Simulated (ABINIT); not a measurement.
# FeO2 (R-3m) in ABINIT: reference runs

Reference runs on FeO2: the cell as given.

Program: ABINIT 10.8.3 (patched build). These are calculated values, not measurements. Logs are shortened: lines on timing, memory, paths and dates and some standing lists are left out, and cuts for length are marked. The log counts tension as positive stress, the text compression.

**1. The structure**

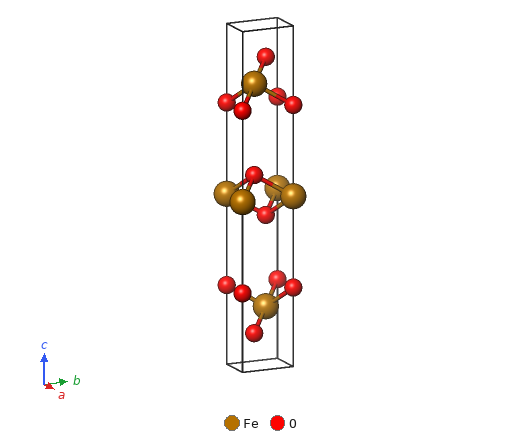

The structure, seen slightly off an axis (iron orange, oxygen red).

The cell comes from a database or a generator and needn't be the stable form of this composition.

**2. Single point, PBE, collinear spin, ferromagnetic start**

run.abi

```
# Pseudopotentials
pp_dirpath "./"
pseudos "Fe.GGA_PBE-JTH.xml, O.GGA_PBE-JTH.xml"

# Structure
acell 3*1.0 Angstrom
rprim
     1.4958539147     0.8636316603     4.9211385085
    -1.4958539147     0.8636316603     4.9211385085
     0.0000000000    -1.7272633207     4.9211385085
ntypat 2
znucl 26 8
natom 3
typat 1 2 2
xred
     0.5000000000     0.5000000000     0.5000000000
     0.2320840000     0.2320840000     0.2320840000
     0.7679160000     0.7679160000     0.7679160000

# Plane-wave basis
ecut 707.496042 eV
pawecutdg 48.0
pawxcdev 0

# k points
kptopt 1
ngkpt 10 10 10
nshiftk 1
shiftk 0.0 0.0 0.0

# Exchange and correlation
ixc 11

# Bands and occupations
nband 19
occopt 3
tsmear 0.05 eV

# Spin
nsppol 2
spinat
     0.0000000000     0.0000000000     3.0000000000
     0.0000000000     0.0000000000     0.0000000000
     0.0000000000     0.0000000000     0.0000000000

# SCF cycle
nstep 100
tolvrs 1.0e-9

# Output
iomode 3
prtwf 0
prtden 0
prteig 0
prtebands 0
```

Potentials or basis: JTH PAW PBE v2.0.

Run with:

```console
$ abinit run.abi > log 2>&1
```

run.abo:

```text
.Version 10.8.3 of ABINIT
 Symmetries : space group R-3 m (#166); Bravais hR (rhombohedral)
================================================================================
 Values of the parameters that define the memory need of the present run
     intxc =       0    ionmov =       0      iscf =      17    lmnmax =      18
     lnmax =       6     mgfft =      48  mpssoang =       3    mqgrid =    3001
     natom =       3  nloc_mem =       2    nspden =       2   nspinor =       1
    nsppol =       2      nsym =      12    n1xccc =       1    ntypat =       2
    occopt =       3   xclevel =       2
       mpw =        1659          nfft =      110592          nkpt =         116
 PAW method is used; the additional fine FFT grid is defined by:
   mgfftf=        64    nfftf =    262144
================================================================================
================================================================================

--------------------------------------------------------------------------------
------------- Echo of variables that govern the present computation ------------
--------------------------------------------------------------------------------
 -outvars: echo values of preprocessed input variables --------
            acell      1.8897261259E+00  1.8897261259E+00  1.8897261259E+00 Bohr
              amu      5.58470000E+01  1.59994000E+01
             ecut      2.60000000E+01 Hartree
                       outvar_i_n : Printing only first  50 k-points.
              ixc          11
                       outvar_i_n : Printing only first  50 k-points.
         kptrlatt       10    0    0      0   10    0      0    0   10
          kptrlen      5.65350845E+01
            natom           3
            nband          19
            ngfft          48      48      48
          ngfftdg          64      64      64
             nkpt         116
           nspden           2
           nsppol           2
            nstep         100
             nsym          12
           ntypat           2
                       prtocc : prtvol=0, do not print more k-points.
                       1.000000  1.000000  1.000000  1.000000  1.000000  1.000000
                       1.000000  1.000000  1.000000  1.000000  1.000000  1.000000
                       1.000000  1.000000  0.000000  0.000000  0.000000  0.000000
                       0.000000
                       1.000000  1.000000  1.000000  1.000000  1.000000  1.000000
                       1.000000  1.000000  1.000000  1.000000  1.000000  1.000000
                       1.000000  1.000000  0.000000  0.000000  0.000000  0.000000
                       0.000000
                       1.000000  1.000000  1.000000  1.000000  1.000000  1.000000
                       1.000000  1.000000  1.000000  1.000000  1.000000  1.000000
                       1.000000  1.000000  0.000000  0.000000  0.000000  0.000000
                       0.000000
                       1.000000  1.000000  1.000000  1.000000  1.000000  1.000000
                       1.000000  1.000000  1.000000  1.000000  1.000000  1.000000
                       1.000000  1.000000  0.000000  0.000000  0.000000  0.000000
                       0.000000
                       1.000000  1.000000  1.000000  1.000000  1.000000  1.000000
[... 168 lines left out ...]
                       1.000000  1.000000  1.000000  1.000000  1.000000  1.000000
                       1.000000  1.000000  0.000000  0.000000  0.000000  0.000000
                       0.000000
                       1.000000  1.000000  1.000000  1.000000  1.000000  1.000000
                       1.000000  1.000000  1.000000  1.000000  1.000000  1.000000
                       1.000000  1.000000  0.000000  0.000000  0.000000  0.000000
                       0.000000
                       1.000000  1.000000  1.000000  1.000000  1.000000  1.000000
                       1.000000  1.000000  1.000000  1.000000  1.000000  1.000000
                       1.000000  1.000000  0.000000  0.000000  0.000000  0.000000
                       0.000000
                       1.000000  1.000000  1.000000  1.000000  1.000000  1.000000
                       1.000000  1.000000  1.000000  1.000000  1.000000  1.000000
                       1.000000  1.000000  0.000000  0.000000  0.000000  0.000000
                       0.000000
                       prtocc : prtvol=0, do not print more k-points.
           occopt           3
        pawecutdg      4.80000000E+01 Hartree
         pawxcdev           0
           prtden           0
        prtebands           0
           prteig           0
            prtwf           0
            rprim      1.4958539147E+00  8.6363166030E-01  4.9211385085E+00
                      -1.4958539147E+00  8.6363166030E-01  4.9211385085E+00
                       0.0000000000E+00 -1.7272633207E+00  4.9211385085E+00
          spgroup         166
           spinat      0.0000000000E+00  0.0000000000E+00  3.0000000000E+00
                       0.0000000000E+00  0.0000000000E+00  0.0000000000E+00
                       0.0000000000E+00  0.0000000000E+00  0.0000000000E+00
           tolvrs      1.00000000E-09
           tsmear      1.83746611E-03 Hartree
            typat      1  2  2
           useylm           1
                       outvars : Printing only first  50 k-points.
           xangst      3.4464371772E-17 -5.0000176977E-11  7.3817077627E+00
                       1.6668217049E-17 -2.3208428526E-11  3.4263525288E+00
                      -2.7595620690E-16 -7.6791727559E-11  1.1337062997E+01
            xcart      6.5128223750E-17 -9.4486640734E-11  1.3949406013E+01
                       3.1498365231E-17 -4.3857573726E-11  6.4748678903E+00
                      -5.2148165379E-16 -1.4511533382E-10  2.1423944136E+01
             xred      5.0000000000E-01  5.0000000000E-01  5.0000000000E-01
[... 121 lines left out ...]
- [  0.00000000E+00,   8.20048832E-04,   1.20796198E-13, ]
- [  0.00000000E+00,   1.20796198E-13,   3.57476392E-04, ]
pressure_GPa:  -1.9590E+01
xred      :
- [  5.0000E-01,   5.0000E-01,   5.0000E-01, Fe]
- [  2.3208E-01,   2.3208E-01,   2.3208E-01,  O]
- [  7.6792E-01,   7.6792E-01,   7.6792E-01,  O]
cartesian_forces: # hartree/bohr
- [ -0.00000000E+00,  -0.00000000E+00,  -0.00000000E+00, ]
- [  8.26797998E-18,   1.95585615E-17,  -2.48477964E-02, ]
- [ -8.26797998E-18,  -1.95585615E-17,   2.48477964E-02, ]
force_length_stats: {min:   0.00000000E+00, max:   2.48477964E-02, mean:   1.65651976E-02, }
...

 Integrated electronic and magnetization densities in atomic spheres:
 ------------------------------------------------------------------------------------------------------------
 Radius=ratsph(iatom), smearing ratsm=  0.0000. Diff(up-dn)=approximate z local magnetic moment.
    Atom    Radius    up_density   dn_density  Total(up+dn)  Diff(up-dn)
    1 Fe   2.11532     8.059387     6.172020     14.231406     1.887367
    2  O   1.41465     2.240541     2.209413      4.449954     0.031128
    3  O   1.41465     2.240541     2.209413      4.449954     0.031128
 ------------------------------------------------------------------------------------------------------------
  Sum:                12.540468    10.590845     23.131314     1.949623
 Total magnetization (from the atomic spheres):                1.949623
 Total magnetization (exact up - dn):                          2.000004

================================================================================

 ----iterations are completed or convergence reached----

 Mean square residual over all n,k,spin=   20.030E-09; max=  27.137E-06
 reduced coordinates (array xred) for    3 atoms
       0.500000000000      0.500000000000      0.500000000000
       0.232084000000      0.232084000000      0.232084000000
       0.767916000000      0.767916000000      0.767916000000
 rms dE/dt=  1.8867E-01; max dE/dt=  2.3107E-01; dE/dt below (all hartree)
    1       0.000000000000      0.000000000000      0.000000000000
    2       0.231074666883      0.231074666883      0.231074666883
    3      -0.231074666883     -0.231074666883     -0.231074666883

 cartesian coordinates (angstrom) at end:
    1      0.00000000000000    -0.00000000005000     7.38170776275000
    2      0.00000000000000    -0.00000000002321     3.42635252882014
    3     -0.00000000000000    -0.00000000007679    11.33706299667986

 cartesian forces (hartree/bohr) at end:
    1     -0.00000000000000    -0.00000000000000    -0.00000000000000
    2      0.00000000000000     0.00000000000000    -0.02484779638640
    3     -0.00000000000000    -0.00000000000000     0.02484779638640
 frms,max,avg= 1.1713364E-02 2.4847796E-02   0.000E+00  0.000E+00  0.000E+00 h/b

 cartesian forces (eV/Angstrom) at end:
    1     -0.00000000000000    -0.00000000000000    -0.00000000000000
    2      0.00000000000000     0.00000000000000    -1.27772506328599
    3     -0.00000000000000    -0.00000000000000     1.27772506328599
 frms,max,avg= 6.0232537E-01 1.2777251E+00   0.000E+00  0.000E+00  0.000E+00 e/A
 length scales=  1.889726125908  1.889726125908  1.889726125908 bohr
              =  1.000000000000  1.000000000000  1.000000000000 angstroms
 Fermi (or HOMO) energy (hartree) =   0.07608   Average Vxc (hartree)=  -0.35328
 Magnetization (Bohr magneton)=  2.00000676E+00
 Total spin up =  1.50000034E+01   Total spin down =  1.29999966E+01
 Eigenvalues (hartree) for nkpt= 116  k points, SPIN UP:
 kpt#   1, nband= 19, wtk=  0.00100, kpt=  0.0000  0.0000  0.0000 (reduced coord)
  -3.20418   -1.95817   -1.95817   -1.94492   -0.63078   -0.56269   -0.13290   -0.12945
  -0.12945   -0.02165   -0.02165    0.01228    0.01228    0.02158    0.04224    0.13441
   0.13441    0.28931    0.41781
      occupation numbers for kpt#   1
   1.00000    1.00000    1.00000    1.00000    1.00000    1.00000    1.00000    1.00000
   1.00000    1.00000    1.00000    1.00000    1.00000    1.00000    1.00000    0.00000
   0.00000    0.00000    0.00000
 prteigrs : prtvol=0 or 1, do not print more k-points.

 Eigenvalues (hartree) for nkpt= 116  k points, SPIN DOWN:
 kpt#   1, nband= 19, wtk=  0.00100, kpt=  0.0000  0.0000  0.0000 (reduced coord)
  -3.12458   -1.87958   -1.87958   -1.86906   -0.62782   -0.56049   -0.11207   -0.10608
  -0.10608    0.01308    0.01308    0.02691    0.05846    0.05846    0.10686    0.16679
   0.16679    0.29800    0.42836
      occupation numbers for kpt#   1
   1.00000    1.00000    1.00000    1.00000    1.00000    1.00000    1.00000    1.00000
   1.00000    1.00000    1.00000    1.00000    0.99993    0.99993    0.00000    0.00000
   0.00000    0.00000    0.00000
 prteigrs : prtvol=0 or 1, do not print more k-points.

--- !EnergyTerms
iteration_state     : {dtset: 1, }
comment             : Components of total free energy in Hartree
kinetic             :  2.68548975536003E+01
hartree             :  6.01131919490586E+01
xc                  : -9.18675197450215E+00
Ewald energy        : -7.48542905304180E+01
psp_core            :  4.37967372557494E+00
local_psp           : -1.55046886566770E+02
PAW spherical_terms : -8.95619786269812E+00
internal            : -1.56696363706154E+02
'-kT*entropy'       : -1.32864795622468E-03
total_energy        : -1.56697692354110E+02
total_energy_eV     : -4.26396143050160E+03
...

--- !EnergyTermsDC
iteration_state     : {dtset: 1, }
comment             : '"Double-counting" decomposition of free energy'
band_energy         : -2.08870181163451E+01
Ewald energy        : -7.48542905304180E+01
psp_core            :  4.37967372557494E+00
xc_dc               : -5.73607434232059E+01
PAW spherical_terms : -7.97398586781766E+00
internal            : -1.56696364212212E+02
'-kT*entropy'       : -1.32864795622468E-03
total_energy_dc     : -1.56697692860168E+02
total_energy_dc_eV  : -4.26396144427213E+03
...

--- !EnergyTermsWithPAWCore
iteration_state     : {dtset: 1, }
comment             : 'Components of total free energy, including PAW core contributions'
Total energy        : -1.42326495898422E+03
Total energy DC     : -1.42326495949028E+03
Total energy (eV)   : -3.87290125292900E+04
Total energy DC (eV): -3.87290125430605E+04
...

 Cartesian components of stress tensor (hartree/bohr^3)
  sigma(1 1)=  8.20048833E-04  sigma(3 2)=  1.20796198E-13
  sigma(2 2)=  8.20048832E-04  sigma(3 1)=  0.00000000E+00
  sigma(3 3)=  3.57476392E-04  sigma(2 1)=  0.00000000E+00

-Cartesian components of stress tensor (GPa)         [Pressure= -1.9590E+01 GPa]
- sigma(1 1)=  2.41266696E+01  sigma(3 2)=  3.55394684E-09
- sigma(2 2)=  2.41266696E+01  sigma(3 1)=  0.00000000E+00
- sigma(3 3)=  1.05173186E+01  sigma(2 1)=  0.00000000E+00

== END DATASET(S) ==============================================================
================================================================================

 -outvars: echo values of variables after computation  --------
            acell      1.8897261259E+00  1.8897261259E+00  1.8897261259E+00 Bohr
           etotal     -1.5669769286E+02
            fcart     -0.0000000000E+00 -0.0000000000E+00 -0.0000000000E+00
                       8.2679799760E-18  1.9558561493E-17 -2.4847796386E-02
                      -8.2679799760E-18 -1.9558561493E-17  2.4847796386E-02
            rprim      1.4958539147E+00  8.6363166030E-01  4.9211385085E+00
                      -1.4958539147E+00  8.6363166030E-01  4.9211385085E+00
                       0.0000000000E+00 -1.7272633207E+00  4.9211385085E+00
           strten      8.2004883295E-04  8.2004883242E-04  3.5747639242E-04
                       1.2079619782E-13  0.0000000000E+00  0.0000000000E+00
           xangst      3.4464371772E-17 -5.0000176977E-11  7.3817077627E+00
                       1.6668217049E-17 -2.3208428526E-11  3.4263525288E+00
                      -2.7595620690E-16 -7.6791727559E-11  1.1337062997E+01
             xred      5.0000000000E-01  5.0000000000E-01  5.0000000000E-01
                       2.3208400000E-01  2.3208400000E-01  2.3208400000E-01
                       7.6791600000E-01  7.6791600000E-01  7.6791600000E-01
 Calculation completed.
```

Run time: 24 min. Hardware: 1 thread of AMD EPYC 7R43 (Zen 3), shared host; peak memory 0.4 GiB.

What came out:

```yaml
Free_energy: -4263.9614 eV
Pressure: -19.6 GPa
Largest_force: 1.278 eV/Å
Band_gap_on_the_k_mesh: none (metal or under the smearing width)
Net_moment: 2.00 μB per cell
Site_moments: Fe +1.89; O +0.03 μB
Valence_electrons_inside_the_program's_atomic_spheres: Fe 14.23; O 4.45
```

Forces in eV/Å, atoms in the order of the input:
```
Fe   0.000  0.000  0.000
O    0.000  0.000 -1.278
O    0.000  0.000  1.278
```

Stress tensor (GPa, compression positive):
```
-24.13   0.00   0.00
  0.00 -24.13   0.00
  0.00   0.00 -10.52
```

Caveat: so large a pressure means that the cell lies far from this level's equilibrium, or that cutoff or potentials fall short; a cell with one magnetic atom can't hold antiferromagnetic order, which such compounds often take; semilocal functionals often make such compounds metallic where correlation or magnetic order opens a gap, which also shifts bond lengths. With open d or f shells a metallic result of PBE can be an artefact of self-interaction; +U or a hybrid may open a gap.
